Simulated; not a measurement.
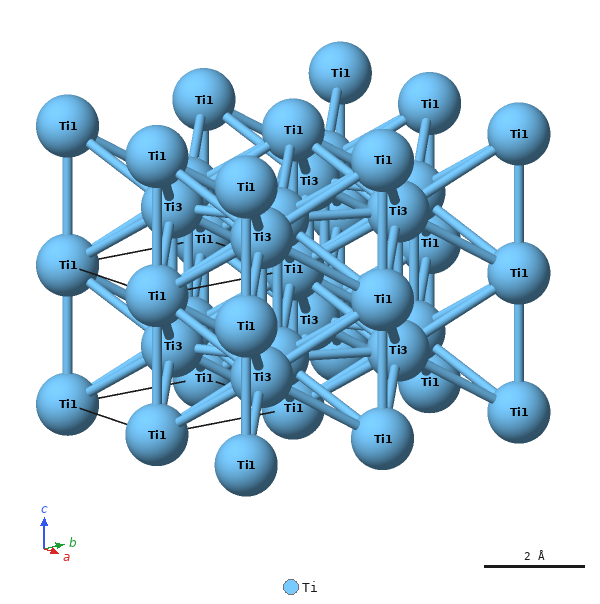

Reference structure: a crystal of Ti (set up in P6/mmm). A ball-and-stick model of the cell of the calculation, repeated 2 × 2 × 2 with one cell outlined, seen slightly off an axis.

All numbers below come from DFT PBE, scalar-relativistic, plane waves, PAW. Settings: plane-wave cutoff 420 eV; k-point mesh 12 × 12 × 14; occupations gaussian; smearing width 0.1 eV; no spin polarisation.

Change: Equal strain along all axes, +3.0 %, is applied. Symmetry leaves the atoms no freedom, so this is a single point.

**Predict the response.**

The energy rises by 45.1 meV per atom. Pressure: 0.0 GPa before, −8.5 GPa after. The principal stresses (compression positive) are −8.8 GPa along c and −8.3 GPa across it. All forces vanish by symmetry. Among the bonded contacts that change: Ti–Ti 2.999 → 3.089 Å, Ti–Ti 2.832 → 2.917 Å, Ti–Ti 2.644 → 2.723 Å. The space group stays P6/mmm (No. 191).

Drawn alike, the variant:

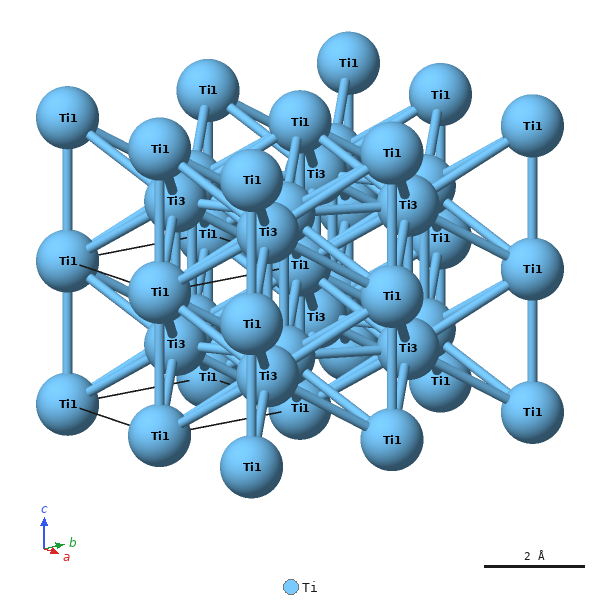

Run times: of two of the runs behind this (PBE single point; inputs of 3 atoms), the shorter needed 14 s of wall time and the longer 15 s, on one thread (processor not recorded). The program was a development build.
